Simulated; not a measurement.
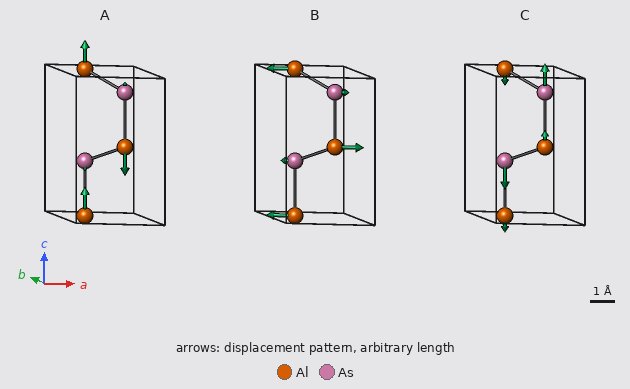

Modes of solid AlAs relaxed at 15 GPa, space group P6₃mc (No. 186), at the zone centre (one member of each degenerate set). Displacements are drawn as green arrows; their common scale and sign are arbitrary. A ball-and-stick model of the cell of the calculation, seen slightly off an axis.

Theory: DFT LDA, scalar-relativistic, plane waves, PAW.

Frequencies are those without the non-analytic (LO–TO) term.

**Which are infrared-active and which Raman-active?**

A is B₁, silent by symmetry (neither infrared- nor Raman-active) (433 cm⁻¹). B is E₂, Raman-active by symmetry (420 cm⁻¹). C is B₁, silent by symmetry (neither infrared- nor Raman-active) (235 cm⁻¹).

Timing: the LDA phonon run behind this took 8.3 min (wall time) on one thread of Arm Neoverse V1, with a peak memory of 1.8 GiB. The host was shared with other jobs. The program was a development build.
